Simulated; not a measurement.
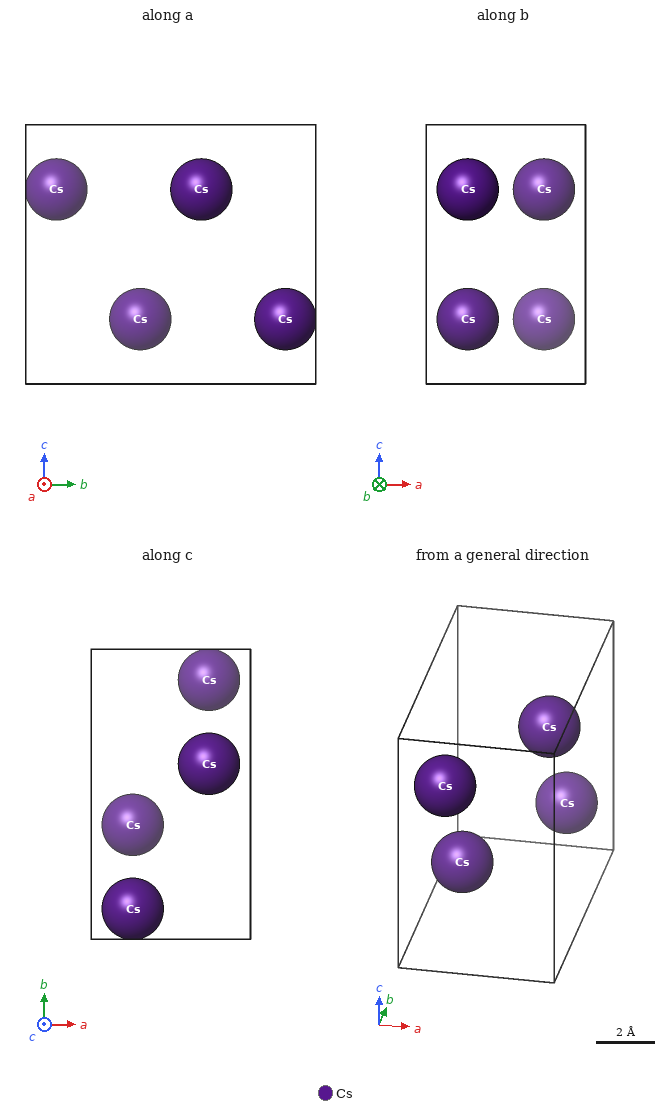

Spheres-only drawing of the structure, looking along the a axis, along the b axis, along the c axis and from a general direction. The conventional unit cell is outlined; an atom on or near a face, edge or corner is repeated at each equivalent position.

The cell measures a = 5.519 Å, b = 10.052 Å, c = 8.988 Å, α = 90.00°, β = 90.00°, γ = 90.00°.

**Count the atoms in the cell.**

4 (caesium), counting shared atoms by their share.

**Space group?**

Pbcm (No. 57), with Cs on 4d.

Starting structure: a structure listed in the Materials Project. Earlier steps of the study may have refined or changed the cell and positions. It was run through an electronic-structure code as a DFT input.

Cost: the run behind this (8 atoms in its input) took 57 s of wall time on one thread of Intel Xeon Platinum 8488C (Sapphire Rapids). The host was shared with other jobs. The program was a development build.
